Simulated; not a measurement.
**Run report: Ga$_{8}$AuN$_{8}$, single-point calculation (part 1 of 3)**

The run: single-point calculation of Ga$_{8}$AuN$_{8}$ (slab, 17 atoms in the cell). Method and program: DFT PBE+D3(BJ), scalar-relativistic, plane waves, PAW, PAW set soft_1, spin-polarised.

The structure derives from a Materials Project entry. Figures and captions count atoms from 1; the log counts them from 0 in places.

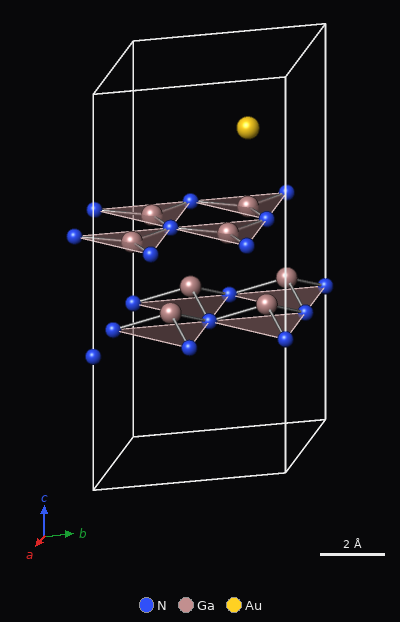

**Figure 1.** The input geometry (polyhedral view of the cell of the calculation, with the vacuum cut short, seen slightly off an axis; polyhedra are completed across the faces of the cell). An atom can appear more than once, as a periodic image.

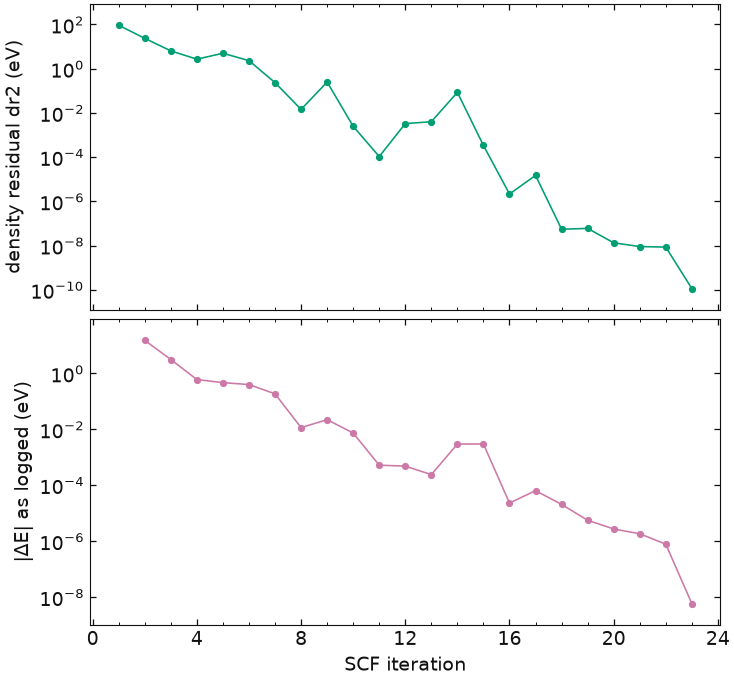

**Figure 2.** Convergence of the self-consistent field: density residual dr2 and size of the energy change against the SCF iteration. The residual falls unevenly and jumps up by a factor of two or more 4 times on the way down.

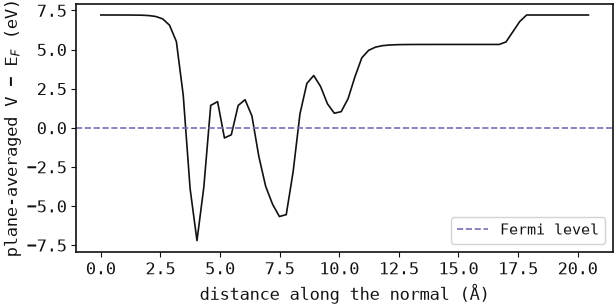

**Figure 3.** Plane average of the electrostatic potential energy of an electron across the cell, from the Fermi level. The vacuum level lies 5.33 eV above the Fermi level on the upper side and 7.21 eV on the lower.

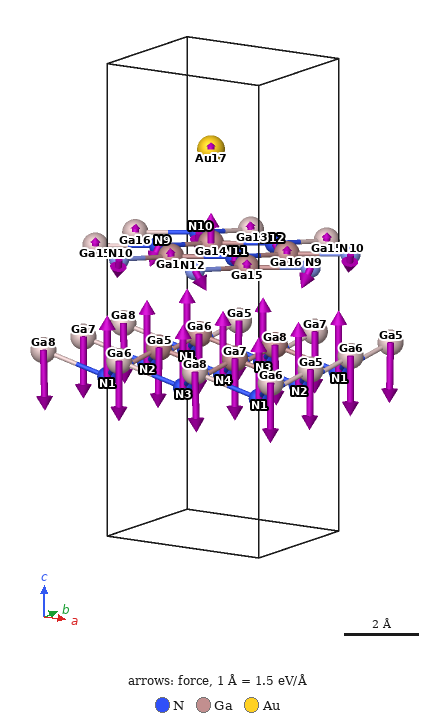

**Figure 4.** Forces on the atoms as pink arrows (ball-and-stick view of the cell of the calculation, with the vacuum cut short, seen slightly off an axis; neighbours outside the cell are drawn fainter; atoms are numbered from 1 in the order of the input). The largest act on N2, N3, N4 (2.61 eV/Å); Ga7 (2.55 eV/Å); N1 (2.53 eV/Å); Ga5, Ga6, Ga8 (2.49 eV/Å), among others. The geometry is not a stationary point of this energy.

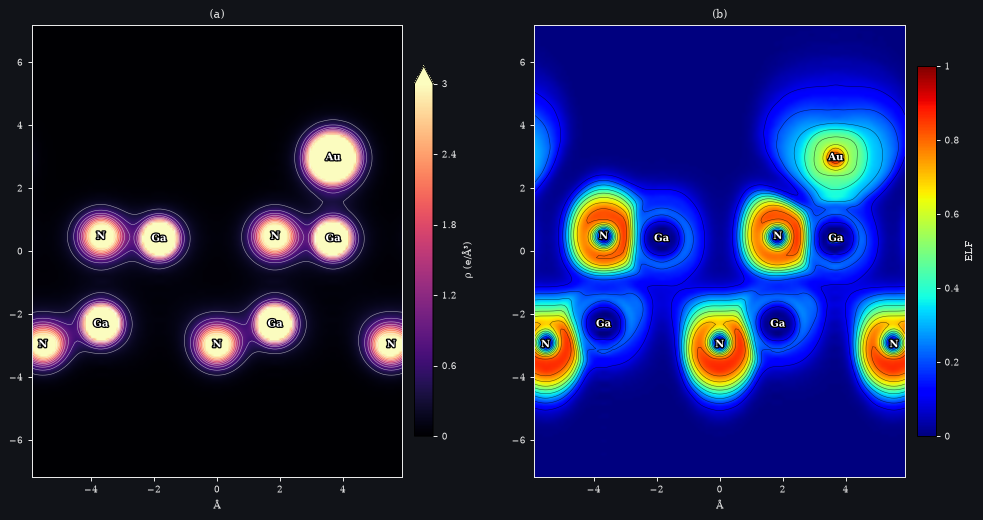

**Figure 5.** (a) valence electron density; (b) ELF on the (110) plane of the calculation cell, a cut from vacuum to vacuum. Atoms in the plane: N, Ga and Au. Ga–N (1.85 Å): ρ is about 0.89 e/Å³ halfway; the ELF is about 0.50 at the midpoint. Ga–Au (2.57 Å): ρ is about 0.41 e/Å³ halfway, with its minimum of 0.35 e/Å³ about 1.2 Å from Ga; the ELF is about 0.40 at the midpoint (no localised pair between them). Ga–N (1.96 Å): the density is about 0.72 e/Å³ at the midpoint; the ELF is about 0.50 at the midpoint. The density dies away to nearly zero in the vacuum. The strong features right at Au lie inside the PAW spheres (semicore, d or f shells) and say nothing about bonding. In a PAW calculation such maps are meaningful between the atoms, not at the nuclei.

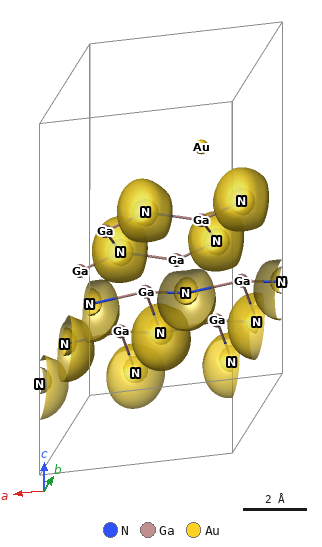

**Figure 6.** Isosurface of the ELF at 0.65 (yellow), seen at an oblique angle. Core shells and regions of very low density are left out. Sticks mark near contacts. Values along the shortest contacts: Ga–N (1.85 Å): the ELF is about 0.50 at the midpoint. Ga–Au (2.57 Å): the ELF is about 0.40 at the midpoint; no localised pair between them.

The input that produced these results follows, with the program's output.

### The input
```yaml
crystal:
  lattice:
    - [6.3894493824, 0.0, 0.0]
    - [-3.1947246912, 5.5334254814, 0.0]
    - [0.0, 0.0, 20.7382304314]
  atoms:
    - { symbol: "N", position: [0.0, 0.0, 0.1928804877] }
    - { symbol: "N", position: [0.0, 0.5, 0.1928804877] }
    - { symbol: "N", position: [0.5, 0.0, 0.1928804877] }
    - { symbol: "N", position: [0.5, 0.5, 0.1928804877] }
    - { symbol: Ga, position: [0.1666666667, 0.3333333333, 0.2243258152] }
    - { symbol: Ga, position: [0.1666666667, 0.8333333333, 0.2243258152] }
    - { symbol: Ga, position: [0.6666666667, 0.3333333333, 0.2243258152] }
    - { symbol: Ga, position: [0.6666666667, 0.8333333333, 0.2243258152] }
    - { symbol: "N", position: [0.1666666667, 0.3333333333, 0.3586723783] }
    - { symbol: "N", position: [0.1666666667, 0.8333333333, 0.3586723783] }
    - { symbol: "N", position: [0.6666666667, 0.3333333333, 0.3586723783] }
    - { symbol: "N", position: [0.6666666667, 0.8333333333, 0.3586723783] }
    - { symbol: Ga, position: [0.3333333333, 0.1666666667, 0.355304844] }
    - { symbol: Ga, position: [0.3333333333, 0.6666666667, 0.355304844] }
    - { symbol: Ga, position: [0.8333333333, 0.1666666667, 0.355304844] }
    - { symbol: Ga, position: [0.8333333333, 0.6666666667, 0.355304844] }
    - { symbol: Au, position: [0.3333333333, 0.6666666667, 0.4792226832], spin: 1.0 }
basis:
  ecutwfc: 420
kpoints:
  mp_grid: { grid: [6, 6, 1] }
hamiltonian:
  xc: pbe
  pseudopotentials: { kind: paw, paw: { folder: soft_1 } }
  dispersion: d3bj
scf:
  occupations: { method: gaussian, width: 0.05 }
output:
  forces: true
  eigenvalues: true
  populations: true
  write_density: true
  write_potential: true
  elf: true
  volumetric_format: npy
magnetization:
  spin_polarized: true
efield:
  axis: 3
  dipole_correction: true
  ramp_width: 0.04
```

Launched with:
```bash
dft run input.yaml --threads 4 --pin off --max-ram 12288MiB --backend cpu --events-out ev --progress --plain --runs-dir out
```

### The program's output
```
Engine: dft, aarch64-unknown-linux-gnu
Pseudopotentials: kind: paw
Pseudopotential: N, paw, valence charge 5, recommended cutoff 420 eV (normal), [file]
Pseudopotential: Ga, paw, valence charge 13, recommended cutoff 420 eV (normal), [file]
Pseudopotential: Au, paw, valence charge 19, recommended cutoff 420 eV (normal), [file]
Functional definition: PBE
  parameter kappa = 0.804
  parameter beta = 0.06672455060314922
  exchange = pbe_x(kappa = kappa, mu = beta*pi^2/3)
  correlation = pbe_c(beta = beta)
Crystal: 17 atoms, lattice volume = 733.211 Å³
Basis set: ecut = 420 eV, 14409 PW (Γ), exchange–correlation on 90×90×288 points (8 copies of the dense FFT grid, shifted against one another)
Bands: 99, of which v1, the nominal top of the filled ones, is band 82 counted from 1 (81 counted from 0)
Symmetry: 6 space group operations
k-points: 7 of 36 (time reversal used)
Non-local potential: N, projectors of the file, l = 0: 2, l = 1: 2, l = 2: 1
Non-local potential: Ga, projectors of the file, l = 0: 2, l = 1: 2, l = 2: 3, l = 3: 1
Non-local potential: Au, projectors of the file, l = 0: 3, l = 1: 2, l = 2: 2, l = 3: 1
PAW form: soft (Blöchl's): semilocal exchange-correlation on the pseudo side does not see the compensation charge
PAW one-centre angular grid: N, 110 points (default); XC on 64 Gauss nodes
PAW one-centre angular grid: Ga, 590 points (default); XC on 64 Gauss nodes
PAW one-centre angular grid: Au, 590 points (default); XC on 64 Gauss nodes
Initial density: superposition of atomic densities (neutral atoms: chi_scale 0, normalization atom)
Starting moments: Σ|m| = 1 μB on 1 of 17 sites
Initial wavefunctions: pseudopotential atomic-orbital guess
Functional: x = pbe(κ = 0.804, μ = 0.2195149727645171), c = pbe(β = 0.06672455060314922)
```

The PBE+D3(BJ) single point behind this (17 atoms in its input) took 2.3 min of wall time on 4 threads of Arm Neoverse N1, with a peak memory of 2.1 GiB. The host was shared with other jobs. The program was a development build.
